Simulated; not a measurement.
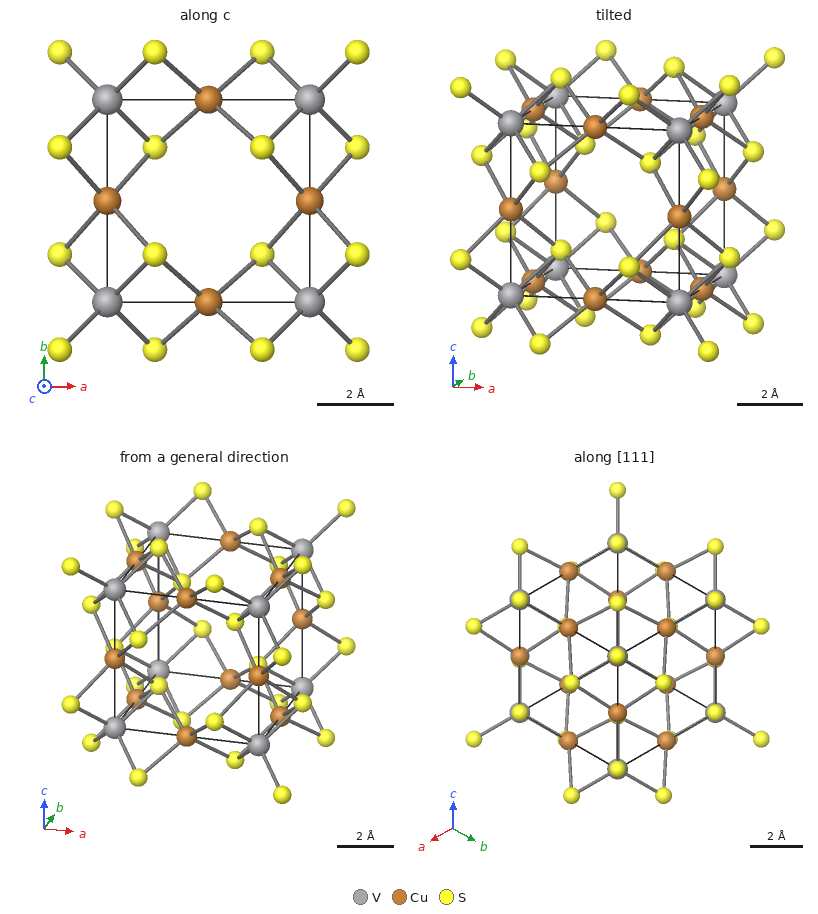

The figure gives a ball-and-stick picture of the atoms, viewed along the c axis, slightly off an axis, from a general direction and along [111]. Lines trace the edges of the conventional unit cell. A few atoms beyond the faces are included.

The composition is VCu$_{3}$S$_{4}$.

Question: Which atoms are bonded to S?

Answer: Three Cu and one V (about 2.3 Å to Cu, 2.2 Å to V).

Question: To which atoms is each V bonded?

Answer: Each V has four S in a tetrahedral arrangement at about 2.2 Å. Some metal-metal contacts may not be counted.

Question: What kind of network do the bonds form?

Answer: The bonds build a three-dimensional framework.

It goes back to a structure as deposited in the Crystallography Open Database. Earlier steps of the study may have refined or changed the cell and positions. It was run through an electronic-structure code as a DFT input.

Timing: the run behind this (8 atoms in its input) took 14 s of wall time on 4 threads of Intel Xeon 6975P-C (Granite Rapids), with a peak memory of 1.2 GiB. The host was shared, so the time is rough. The program was a development build.
